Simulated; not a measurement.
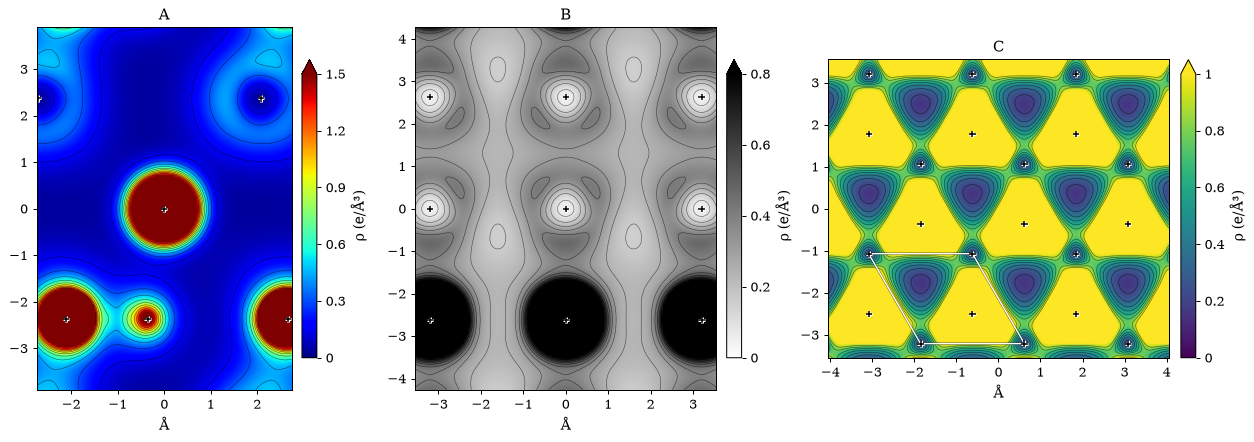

The valence pseudo-density of 3 systems, each on a plane through atoms (crosses mark nuclei in the plane).

Computed with DFT, PBEsol, PAW with the program's default frozen-core files, scalar-relativistic.

System 1: BN, the (001) plane of the conventional cell. Space group P6₃/mmc; computed pressure about 11 GPa in this cell.

```xyz
4
Lattice="2.4701 0.0000 0.0000 -1.2351 2.1392 0.0000 0.0000 0.0000 6.5712" Properties=species:S:1:pos:R:3 pbc="T T T"
B     0.0000    1.4261    1.6428
B     1.2351    0.7131    4.9284
N     0.0000    1.4261    4.9284
N     1.2351    0.7131    1.6428
```

System 2: Si2Mo, the (100) plane of the conventional cell. Space group I4/mmm; not relaxed (largest force 0.3 eV/Å); computed pressure about −3 GPa in this cell; computed without spin polarisation.

System 3: CaGaSiH, the (110) plane of the conventional cell. Space group P3m1; computed pressure about −3 GPa in this cell.

```xyz
4
Lattice="4.1047 0.0000 0.0000 -2.0523 3.5548 0.0000 0.0000 0.0000 4.7786" Properties=species:S:1:pos:R:3 pbc="T T T"
Ca    0.0000    2.3699    0.0000
Ga    0.0000    0.0000    2.6607
Si    2.0524    1.1849    2.0725
H     0.0000    0.0000    4.4202
```

### Which map belongs to which system?

Panel A is system 3, CaGaSiH: the plane holds Ca, Ga, Si and H. Ga–H (1.76 Å): the density is about 0.63 e/Å³ at the midpoint. Panel B is system 2, Si2Mo: the plane holds Si and Mo. Si–Mo (2.62 Å): ρ is about 0.4 e/Å³ halfway. Panel C is system 1, BN: the plane holds B and N. B–N (1.43 Å): ρ at the midpoint is about 1.9 e/Å³.

Timing: 3 timed runs behind this (inputs of 3 to 4 atoms) needed 2.7 to 88 s of wall time each, on one thread of various Arm Neoverse and Intel Xeon processors. Launch command: `dft run input.yaml --threads 1 --pin off --max-ram 4096MiB --backend cpu --events-out ev --progress --plain --runs-dir out`. The hosts were shared, and the program was a development build.
